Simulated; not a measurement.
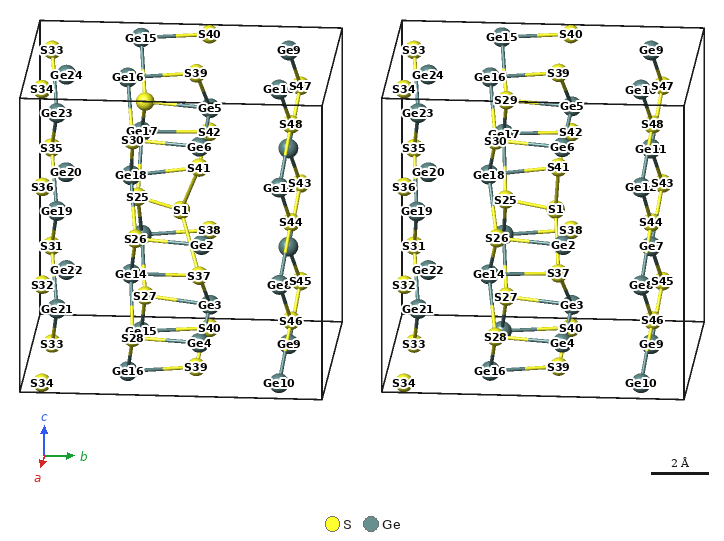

Two geometries of a defect cell of composition Ge₂₃S₂₅ (cell charge +1), drawn at one scale. One is the start of a relaxation, the other its converged end. Style: ball-and-stick. Shown: the cell of the calculation (origin shifted), from a free direction.

Theory: DFT PBE, scalar-relativistic, plane waves, PAW. Set-up: plane-wave cutoff 420 eV; k-point mesh 2 × 2 × 2; occupations gaussian; smearing width 0.01 eV; mesh shifted by (0.5, 0.5, 0.5); collinear spin; atoms relaxed in a fixed cell; force threshold 0.025 eV/Å; at most 45 steps.

Q: Which one is relaxed?

A: The right one is the relaxed one. Case: S on a Ge site (c), charge +1, atoms relaxed at the host's cell. The energy falls by 0.214 eV per cell of the calculation in 8 accepted moves (9 points after the start). The largest force component goes from 0.18 to 0.0077 eV/Å. The line search rejected the trial step at point 6 of the run, counted from 0. The largest move is that of an S atom, 0.45 Å along [−1 3 0]. By element the largest moves are S 0.45 Å, Ge 0.15 Å. The cell stays as it was. Among the contacts that change: S–S 2.500 → 2.344 Å, Ge–S 2.488 → 2.581 Å, Ge–S 2.454 → 2.526 Å, S–S 2.157 → 2.107 Å. Among the angles between lasting bonds that change: S–S–Ge 76.0° → 90.9°, S–S–S 123.7° → 108.8°, Ge–S–Ge 101.9° → 94.1°. Cost: 16 min on 4 threads of Arm Neoverse V2, on a shared host, peak memory 5.2 GiB.

Limits of the set-up: the cell is charged, on a uniform background, and energies carry no finite-size correction.
